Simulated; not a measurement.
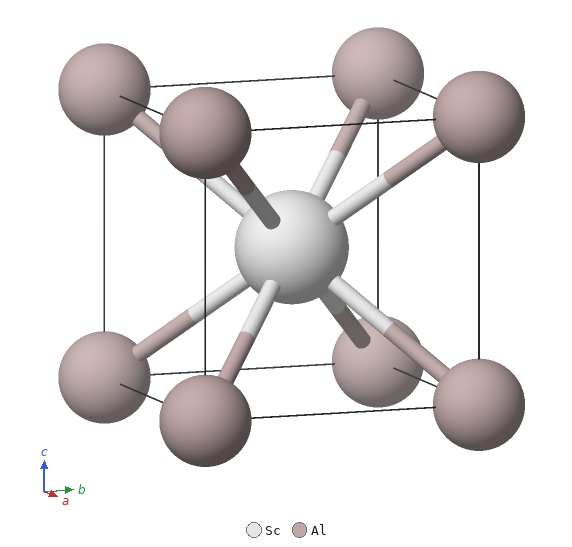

An orthographic ball-and-stick view of the structure, slightly off an axis. The edges of the conventional unit cell are marked. Cell: a = 3.38 Å, b = 3.38 Å, c = 3.38 Å, α = 90.00°, β = 90.00°, γ = 90.00°.

The starting point was a structure listed in the Materials Project. Earlier steps of the study may have refined or changed the cell and positions. It went into a calculation with the program.

### Caption:

The formula is ScAl. The atoms follow space group Pm-3m (No. 221); the Bravais lattice is primitive cubic. Prototype: caesium chloride (CsCl, B2) type. In the cell are 1 Sc, 1 Al, which makes 1 formula unit. The Sc atoms are each bonded to eight Al in a cubic arrangement at about 2.9 Å. Al sits among eight Sc in a cubic arrangement at about 2.9 Å. The bonds build a three-dimensional framework.

Setup: DFT PBE, scalar-relativistic, plane waves, PAW; an energy cutoff of 420 eV, k-grid 16×16×16, Gaussian smearing of 0.1 eV, no spin polarisation.

### Is it conducting or gapped at this level?

No gap: in this calculation bands cross the Fermi level.

### State the Bader charges by element.

Sc +1.16 e; Al -1.16 e.

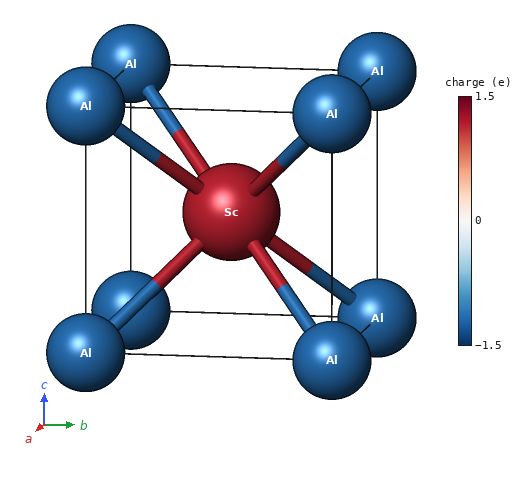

The atoms coloured by those charges. The run's cell of 2 atoms is drawn.

### Is the structure in equilibrium?

Yes. All forces vanish to within 0.01 eV/Å. The pressure is 0.0 GPa, close to zero.

Timing: the PBE single point behind this (2 atoms in its input) took 14 s of wall time on one thread of Arm Neoverse V2, with a peak memory of 0.35 GiB. Command: `dft run input.yaml --threads 1 --pin off --max-ram 2560MiB --backend cpu --events-out ev --progress --plain --runs-dir out`. The host was shared, and the program was a development build.
